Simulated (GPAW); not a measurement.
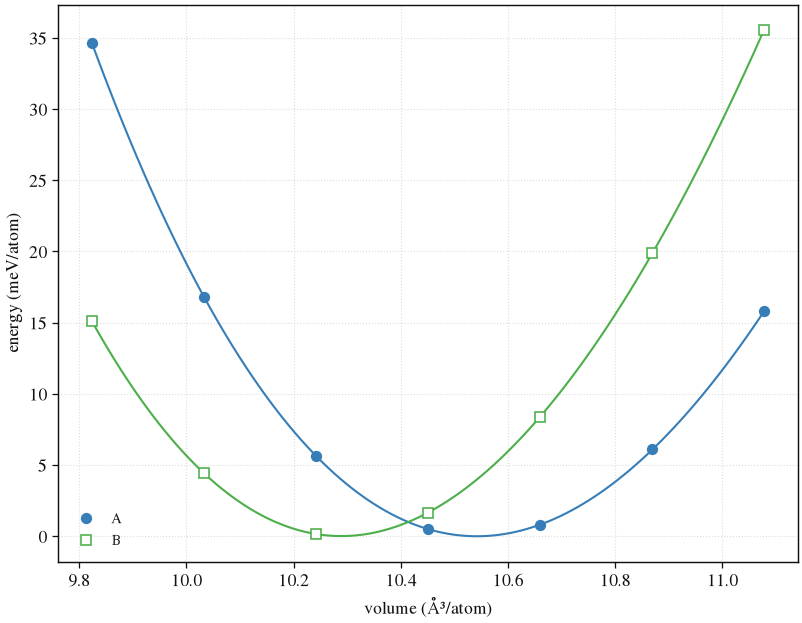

The figure compares two calculations of the energy against volume, each curve from its own zero. The first is for AlN, space group P6_3mc (No. 186).

The cell holds 4 atoms.

How it was computed, with GPAW 26.7.0: PAW DFT in plane waves, on a grid or in atomic orbitals, no spin polarisation; energies at scaled volumes of the given cell, shape and fractions fixed, counted from the fit's minimum, third-order Birch-Murnaghan fit. Level: LDA.

```tsv
setting	value
k mesh	7×7×4
occupations	Fermi–Dirac
smearing width	0.05 eV
potentials	PAW data sets made by gpaw setup for the functional
wave cutoff	800 eV
program settings	basis pw
```

In the second, the level changes from LDA to PBEsol.

### Which of A and B is the second calculation, and what did the change do?

A. The equilibrium volume rises from 10.29 to 10.54 Å³/atom (+2.4 %) and the bulk modulus falls from 213 to 202 GPa (−5.2 %).

For both, limits of the calculation: the atomic fractions, and in a volume scan the shape, are frozen while scaling, which makes layered, chain and framework solids too stiff.

V0 and the bulk modulus come from third-order Birch–Murnaghan fits.

Wall times with 4 atoms in the input: LDA equation of state, 91 s on one thread of Intel Xeon Platinum 8581C (Emerald Rapids); PBEsol equation of state, 1.7 min on 4 MPI ranks of Arm Neoverse V1. This isn't a like-for-like benchmark. The hosts were shared with other jobs.
